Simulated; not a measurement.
System: KNbO₃, space group Pm-3m (No. 221).

Structure:
```xyz
5
Lattice="4.0292 0.0000 0.0000 0.0000 4.0292 0.0000 0.0000 0.0000 4.0292" Properties=species:S:1:pos:R:3 pbc="T T T"
Nb    2.0146    2.0146    2.0146
K     0.0000    0.0000    0.0000
O     2.0146    2.0146    0.0000
O     0.0000    2.0146    2.0146
O     2.0146    0.0000    2.0146
```

Computed with an electronic-structure code: Born effective charges by linear response at the zone centre, in units of the proton charge, Cartesian axes of the given cell; plane-wave DFT, no spin polarisation. Level: r2SCAN. Hubbard U: Nb d 4.5 eV.

- k mesh: 7×7×7
- occupations: fixed
- potentials: SPMS NC
- wave cutoff: 1034 eV
- density cutoff: 4136 eV
- program settings: xc grid level 4, xc grid task field_response

What does the calculation give for the mean Born effective charge of each atom? The cases: Nb; K; O 1; O 2; O 3.

The largest in size is that of Nb, 9.46 e, and the charges add up to 0.00 e. O 1, O 2 and O 3 are equally anisotropic; for O 1: its diagonal components run from −7.23 to −1.67 e.

```
atom  mean Born effective charge (e)  Born charge xx (e)  Born charge zz (e)
  Nb                             9.5               9.456               9.456
   K                             1.1               1.118               1.118
 O 1                            -3.5              -1.674              -7.226
 O 2                            -3.5              -7.226              -1.674
 O 3                            -3.5              -1.674              -1.674
```

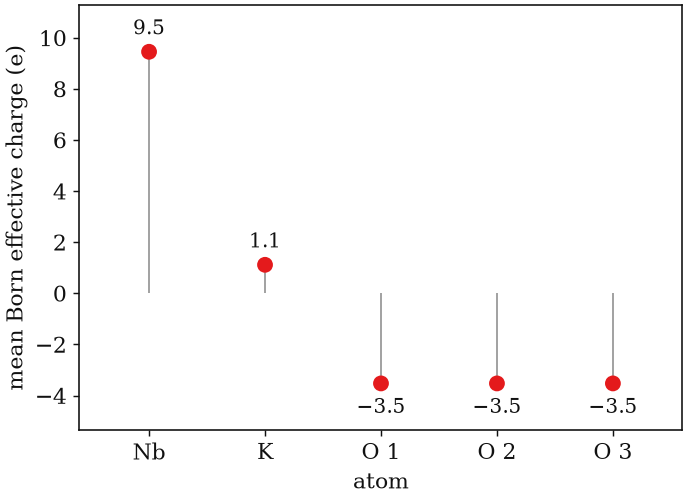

Note: meta gga on gga nc files.

Timing: the run behind this (5 atoms in its input) took 2.7 min on 2 threads of Arm Neoverse V1, with a peak memory of 2.2 GiB. The command was `dft run input.yaml --threads 2 --pin off --max-ram 5120MiB --backend cpu --events-out ev --progress --plain --runs-dir out`. The host was shared, and the program was a development build.
